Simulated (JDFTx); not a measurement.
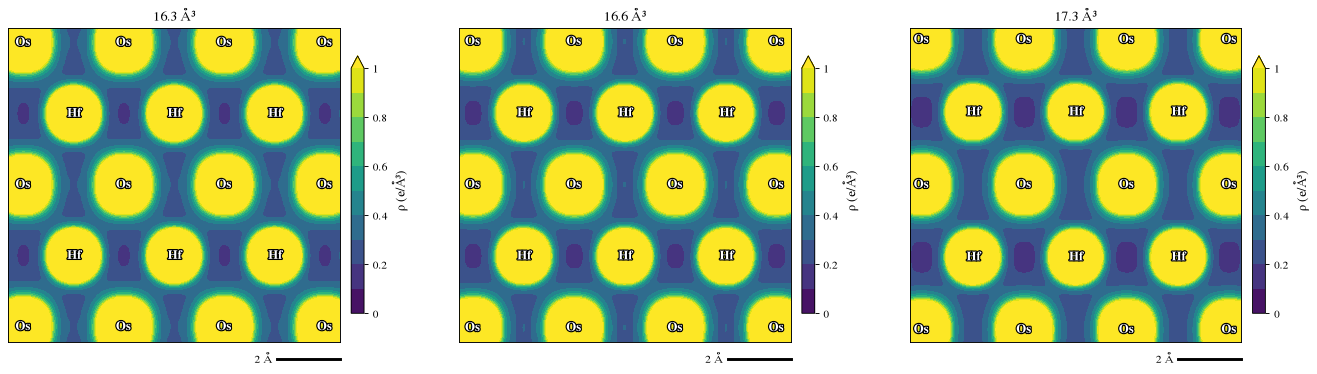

HfOs. The valence pseudo-density of cells scaled evenly to different volumes (given per atom above each panel), on the (101̄) plane of each (indices in the axes of the cell below), at one length scale and on one colour scale.

Computed with Kohn-Sham DFT of a periodic cell, PBE, PseudoDojo-SR-PBE-0.5-standard in JDFTx.

The largest cell:

```
Os Hf
1.0
     3.28162    0.00000    0.00000
     0.00000    3.28162    0.00000
     0.00000    0.00000    3.28162
Os Hf
1 1
Direct
  0.50000 0.50000 0.50000
  0.00000 0.00000 0.00000
```

| volume (Å³/atom) | Hf–Os contact in the plane (Å) | ρ at its midpoint (e/Å³) | pressure (GPa) | 
| --- | --- | --- | --- |
| 16.31 | 2.767 | 0.366 | 15.0 | 
| 16.65 | 2.786 | 0.356 | 9.4 | 
| 16.99 | 2.805 | ? | ? | 
| 17.33 | 2.824 | 0.337 | −0.2 | 
| 17.67 | 2.842 | 0.328 | −4.4 | 

Question: What values belong in the row with question marks?

Answer: Over the known rows ln ρ falls by 1.46 per Å of Hf–Os distance (a least-squares line), which gives 0.346 e/Å³ at 2.805 Å; the calculation gives 0.346 e/Å³. For the pressure, a straight line in volume between the neighbouring rows gives 4.6 GPa; the calculation gives 4.3, lower because pressure rises ever faster on compression.

Wall time of the runs with 2 atoms in the input: PBE single point, 82 s; PBE equation of state (4 runs), 78 to 93 s each. They ran on one thread of Arm Neoverse V2. Launch command: `jdftx -c 1 -i HfOs.in -o HfOs.out`. This isn't a like-for-like benchmark. The hosts were shared with other jobs.
